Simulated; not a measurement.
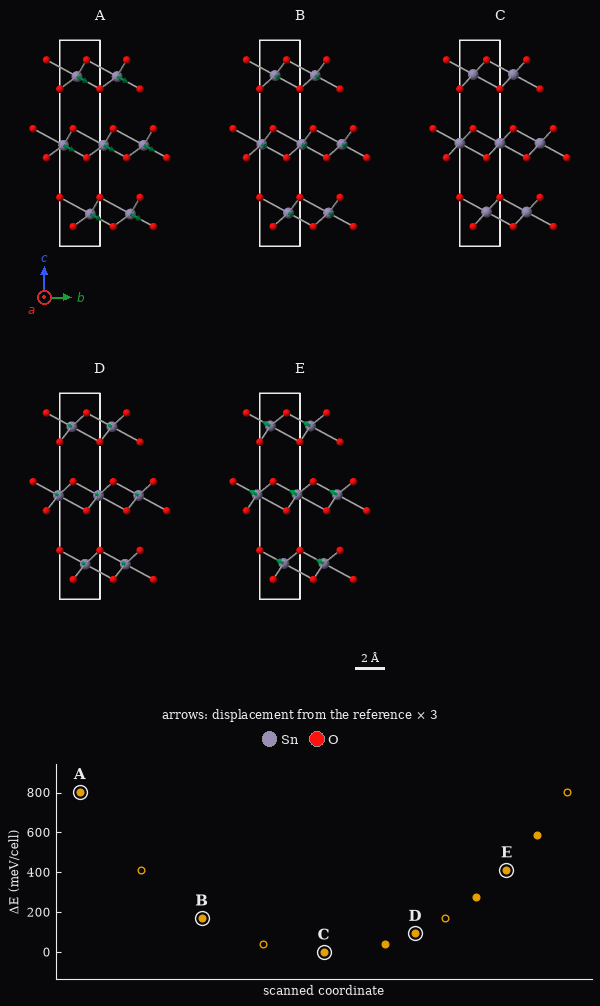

A scan of crystalline SnO2 (R-3m) along one coordinate. Hollow markers are points alike by symmetry, not computed again. A ball-and-stick model of the conventional cell (3 times the calculation's cell), repeated 2 × 2 × 1 with one cell outlined, seen along the a axis. Green arrows: displacements from the reference. Lengths and directions refer to the drawn axes.

Method: DFT r2SCAN, scalar-relativistic, plane waves, PAW. Set-up: plane-wave cutoff 500 eV; k-point mesh 12 × 12 × 12; occupations gaussian; smearing width 0.05 eV; no spin polarisation. Energies (free energies at the smearing named) are counted from the cell as listed in its source, which wasn't relaxed.

Which coordinate changes from frame to frame?

The whole Sn sublattice is shifted rigidly, towards the nearest copy of atom 2 (O) at 2.125 Å, all else fixed. In the frames the displacement is −0.30 Å (A), −0.15 Å (B), 0.00 Å (C), 0.1125 Å (D), 0.225 Å (E). The lowest computed point lies at the displacement 0.00 Å (0 meV/cell). The end points stand at 805 meV/cell (−0.30 Å) and 805 meV/cell (0.30 Å). A fit over the points gives a curvature at zero of about 15 eV/Å² per cell. The well is symmetric. At the highest point the shortest interatomic distance is 1.82 Å, against 2.12 Å in the reference. The distortion takes the space group from R-3m to Cm.

Limits of the set-up: without a dispersion correction the spacing of layers or molecules that only dispersion holds together is unreliable.

Cost: 8 of the runs behind this (r2SCAN single point; inputs of 3 atoms) took 37 s to 2.1 min of wall time each (median 83 s), on one thread of Intel Xeon Platinum 8259CL (Skylake/Cascade Lake). Launch command: `dft run input.yaml --threads 1 --pin off --max-ram 2560MiB --backend cpu --events-out ev --progress --plain --runs-dir out`. The hosts were shared, so the times are rough. The program was a development build.
